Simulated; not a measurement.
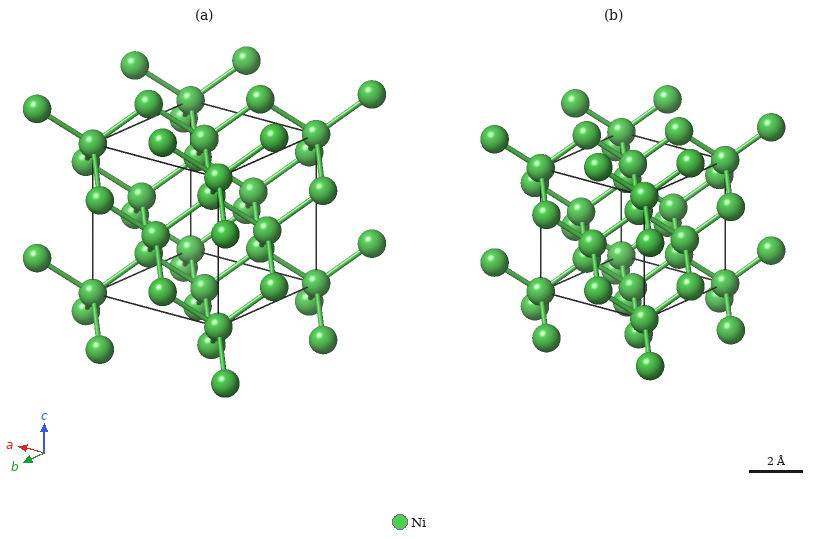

The structure of a crystal of Ni (a generated structure, set up in Fd-3m) (coarse preliminary run) before (left) and after (right) a relaxation, at one scale.

A ball-and-stick model of the conventional cell (4 times the calculation's cell), seen from a free direction. Lengths and directions refer to the drawn axes.

Case: Sn → Ni on all its sites, cell and atoms relaxed.

All numbers below come from DFT PBEsol, scalar-relativistic, plane waves, PAW. Settings: plane-wave cutoff 420 eV; k-point mesh 6 × 6 × 6; occupations gaussian; smearing width 0.1 eV; collinear spin; cell and atoms relaxed; force threshold 0.05 eV/Å; at most 60 steps.

Q: Describe what moved and what it gained.

A: The energy falls by 1004 meV per atom in 4 accepted moves (5 points after the start). All forces vanish by symmetry, so only the cell relaxes. The pressure goes from −14.92 to 0.43 GPa. The SCF was repeated once at an unchanged geometry on a basis and grid sized afresh for the cell, which shifted the energy by 2.0 meV per atom at most. The atoms keep their places relative to the cell (all moves are under 0.005 Å). Cell: a = b = c 6.058 → 5.004 Å (−17.4 %). Volume −43.6 %. Among the contacts that change: Ni–Ni 2.623 → 2.167 Å. The space group stays Fd-3m (No. 227).

The PBEsol cell relaxation behind this (2 atoms in its input) took 8.9 s of wall time on one thread of Intel Xeon 6975P-C (Granite Rapids), with a peak memory of 0.38 GiB. Launch command: `dft run input.yaml --threads 1 --pin off --max-ram 2560MiB --backend cpu --events-out ev --progress --plain --runs-dir out`. The host was shared, and the program was a development build.
